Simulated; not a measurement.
A series of calculations on WC

Part 1: Relaxation

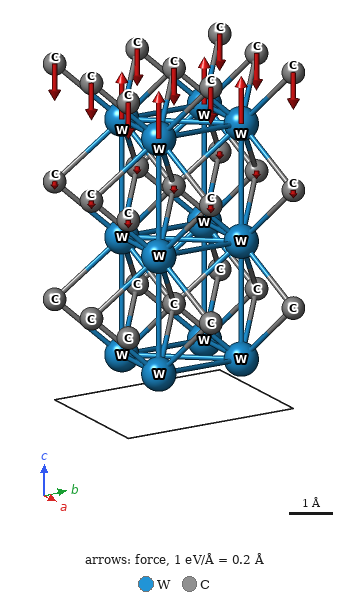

Starting geometry of a slab of composition WC with the computed forces as red arrows. Style: ball-and-stick. Shown: the cell of the calculation, outlined in the plane, without the vacuum (origin shifted), slightly off an axis.

The run prepares the start of a later molecular dynamics calculation, from a guessed geometry. 8 atoms are held fixed.

Method: DFT PBE, scalar-relativistic, plane waves, PAW. Settings: plane-wave cutoff 420 eV; k-point mesh 3 × 3 × 1; occupations fermi dirac; smearing width 0.1 eV; no spin polarisation; atoms relaxed in a fixed cell; force threshold 0.08 eV/Å; at most 25 steps.

Q: Is this structure relaxed? If not, where do the atoms go?

A: It isn't relaxed: the largest force vector, on W atoms, is 5.75 eV/Å. The atoms end up moving mostly along the starting forces (cosine between the two patterns 0.86). The largest moves, 0.22 Å, are those of C atoms. Largest moves by element: C 0.22 Å, W 0.09 Å. The lattice vectors keep their values. Among the contacts that change: C–W 2.194 → 2.008 Å, W–W 2.834 → 2.911 Å, C–W 2.194 → 2.265 Å, C–W 2.194 → 2.174 Å. Bond angles that change, for instance: W–C–W 82.8° → 92.5°, W–C–W 82.8° → 79.7°. Over 3 geometry steps the energy falls by 3.684 eV per cell of the calculation. The largest force component left free by the constraints goes from 5.8 to 0.043 eV/Å. The run took 22 s on 4 threads of Arm Neoverse V1 (shared host), peak memory 1.2 GiB.

Part 2: Dynamics

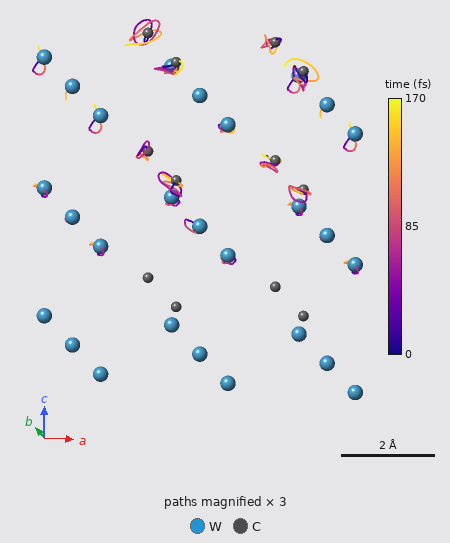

First-principles dynamics of a slab of WC(001) (24 atoms in the cell), 170 fs long. Lines trace each atom's path, coloured by time; spheres stand at the starting positions. The excursions are magnified 3 times. Fixed atoms have no trace. Seen slightly off an axis in the simulation cell, with the vacuum cut short.

Level of theory: DFT PBE, scalar-relativistic, plane waves, PAW. Set-up: plane-wave cutoff 420 eV; k-point mesh 3 × 3 × 1; Fermi-Dirac smearing 0.1 eV; 8 atoms held fixed; Langevin thermostat (NVT); set temperature 500 K; time step 1 fs; friction 0.01 per fs.

Input
```yaml
crystal:
  lattice:
    - [5.8034, 0.0, 0.0]
    - [-2.9017, 5.025892, 0.0]
    - [0.0, 0.0, 19.085]
  atoms:
    - { symbol: W, position: [0.0, 0.0, 0.0523972] }
    - { symbol: C, position: [0.33333334, 0.16666666, 0.126644] }
    - { symbol: W, position: [0.0, 0.0, 0.20141062] }
    - { symbol: C, position: [0.33333334, 0.16666666, 0.27404442] }
    - { symbol: W, position: [0.0, 0.0, 0.35392469] }
    - { symbol: C, position: [0.33333334, 0.16666666, 0.4118982] }
    - { symbol: W, position: [-1.0e-08, 0.49999999, 0.0523972] }
    - { symbol: C, position: [0.33333333, 0.66666666, 0.126644] }
    - { symbol: W, position: [-1.0e-08, 0.49999999, 0.20141062] }
    - { symbol: C, position: [0.33333333, 0.66666666, 0.27404442] }
    - { symbol: W, position: [-1.0e-08, 0.49999999, 0.35392469] }
    - { symbol: C, position: [0.33333333, 0.66666666, 0.4118982] }
    - { symbol: W, position: [0.50000001, 0.0, 0.0523972] }
    - { symbol: C, position: [0.83333334, 0.16666666, 0.126644] }
    - { symbol: W, position: [0.50000001, 0.0, 0.20141062] }
    - { symbol: C, position: [0.83333334, 0.16666666, 0.27404442] }
    - { symbol: W, position: [0.50000001, 0.0, 0.35392469] }
    - { symbol: C, position: [0.83333334, 0.16666666, 0.4118982] }
    - { symbol: W, position: [0.5, 0.49999999, 0.0523972] }
    - { symbol: C, position: [0.83333334, 0.66666666, 0.126644] }
    - { symbol: W, position: [0.5, 0.49999999, 0.20141062] }
    - { symbol: C, position: [0.83333334, 0.66666666, 0.27404442] }
    - { symbol: W, position: [0.5, 0.49999999, 0.35392469] }
    - { symbol: C, position: [0.83333334, 0.66666666, 0.4118982] }
basis:
  ecutwfc: 420.0
kpoints:
  mp_grid: { grid: [3, 3, 1] }
hamiltonian:
  xc: pbe
scf:
  occupations: { method: fermi_dirac, width: 0.1 }
  lower_state_search: "off"
md:
  timestep: 1
  n_steps: 170
  ensemble: nvt_langevin
  temperature: 500.0
  initial_velocities: maxwell_boltzmann
  seed: 426590
  friction: 0.01
  constraints: [{ sites: [0, 1, 6, 7, 12, 13, 18, 19] }]
```

Command:
```bash
dft run input.yaml --threads 4 --pin off --max-ram 10240MiB --backend cpu --events-out ev --progress --plain --runs-dir out
```

### Describe the motion.

In the second half of the run the atoms are, in the root-mean-square, this far from where they began (common drift taken out): C 0.10 Å, W 0.07 Å. The run lasts only 170 fs, too short to tell vibration from diffusion.

Part 3: Dynamics

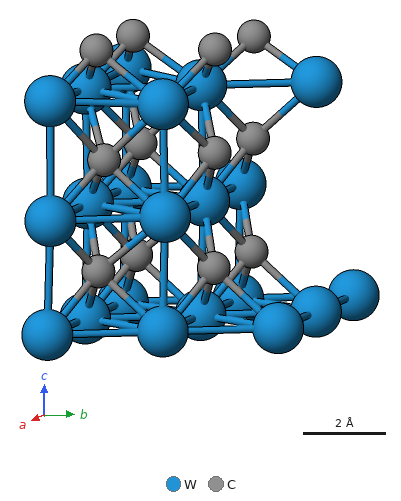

Starting frame of a dynamics run of a slab of WC(001) (24 atoms in the cell). It starts from the last geometry of an earlier run. Style: ball-and-stick. Shown: the simulation cell, with the vacuum cut short, slightly off an axis. Bonds to atoms that aren't drawn are left out.

Theory: DFT PBE, scalar-relativistic, plane waves, PAW.

Input file:
```yaml
crystal:
  lattice:
    - [5.8034, 0.0, 0.0]
    - [-2.9017, 5.025892, 0.0]
    - [0.0, 0.0, 19.085]
  atoms:
    - { symbol: W, position: [0.0, 0.0, 0.0523972] }
    - { symbol: C, position: [0.33333334, 0.16666666, 0.126644] }
    - { symbol: W, position: [-0.0002032, 0.01346189, 0.20108738] }
    - { symbol: C, position: [0.33684774, 0.18669333, 0.27257522] }
    - { symbol: W, position: [-0.00515112, 0.01044182, 0.35749586] }
    - { symbol: C, position: [0.33508935, 0.15351544, 0.41331921] }
    - { symbol: W, position: [-1.0e-08, 0.49999999, 0.0523972] }
    - { symbol: C, position: [0.33333333, 0.66666666, 0.126644] }
    - { symbol: W, position: [0.00084912, 0.5102328, 0.20210304] }
    - { symbol: C, position: [0.33110177, 0.67265354, 0.27411972] }
    - { symbol: W, position: [-0.0087027, 0.4978052, 0.3489939] }
    - { symbol: C, position: [0.30436976, 0.66742561, 0.4065676] }
    - { symbol: W, position: [0.50000001, 0.0, 0.0523972] }
    - { symbol: C, position: [0.83333334, 0.16666666, 0.126644] }
    - { symbol: W, position: [0.49635919, 0.01118263, 0.20263625] }
    - { symbol: C, position: [0.83020194, 0.19020455, 0.27173793] }
    - { symbol: W, position: [0.51101962, 0.00599913, 0.35301916] }
    - { symbol: C, position: [0.80598798, 0.14926195, 0.41442013] }
    - { symbol: W, position: [0.5, 0.49999999, 0.0523972] }
    - { symbol: C, position: [0.83333334, 0.66666666, 0.126644] }
    - { symbol: W, position: [0.50133803, 0.51558714, 0.20165971] }
    - { symbol: C, position: [0.81568015, 0.66476151, 0.27642053] }
    - { symbol: W, position: [0.49260879, 0.50089292, 0.35250517] }
    - { symbol: C, position: [0.83461667, 0.67243289, 0.41224503] }
basis:
  ecutwfc: 420.0
kpoints:
  mp_grid: { grid: [3, 3, 1] }
hamiltonian:
  xc: pbe
scf:
  occupations: { method: fermi_dirac, width: 0.1 }
  lower_state_search: "off"
  max_iter: 65
md:
  timestep: 1
  n_steps: 200
  ensemble: nvt_nose_hoover
  temperature: 750.0
  initial_velocities: zero
  seed: 465365
  nose_hoover: { tau: 100.0, chain_length: 1 }
  constraints: [{ sites: [0, 1, 6, 7, 12, 13, 18, 19] }]
```

Command:
```bash
dft run input.yaml --threads 4 --pin off --max-ram 10240MiB --backend cpu --events-out ev --progress --plain --runs-dir out
```

What does the trajectory do?

Answer. The mean temperature in the second half is 575 K (standard deviation 219 K). The potential energy in the second half lies on average 1.1 meV per atom below the first frame. In the second half of the run the atoms are, in the root-mean-square, this far from where they began (common drift taken out): C 0.18 Å, W 0.12 Å. That is small against the typical shortest distance between atoms in the first frame, about 2.1 Å: the atoms vibrate about their sites and the arrangement holds. The atoms start at rest, so the thermostat has only the motion that the forces set off to work on.

Along the run (each row but the first and the last is the mean over the interval that it begins):

| time (fs) | potential energy (meV/atom) | T (K) |
| --- | --- | --- |
| 0.0 | 0.0 | 0 |
| 20.0 | -21.0 | 260 |
| 40.0 | -25.7 | 353 |
| 60.0 | -18.3 | 315 |
| 80.0 | -11.3 | 290 |
| 100.0 | -10.8 | 369 |
| 120.0 | -5.8 | 425 |
| 140.0 | 3.5 | 452 |
| 160.0 | 1.6 | 682 |
| 180.0 | 4.1 | 939 |
| 200.0 | 35.9 | 745 |

The paths of the atoms, magnified 2 times:

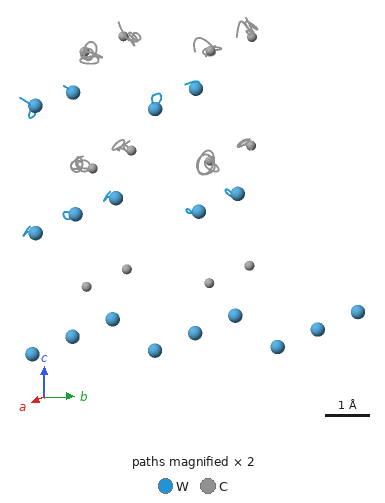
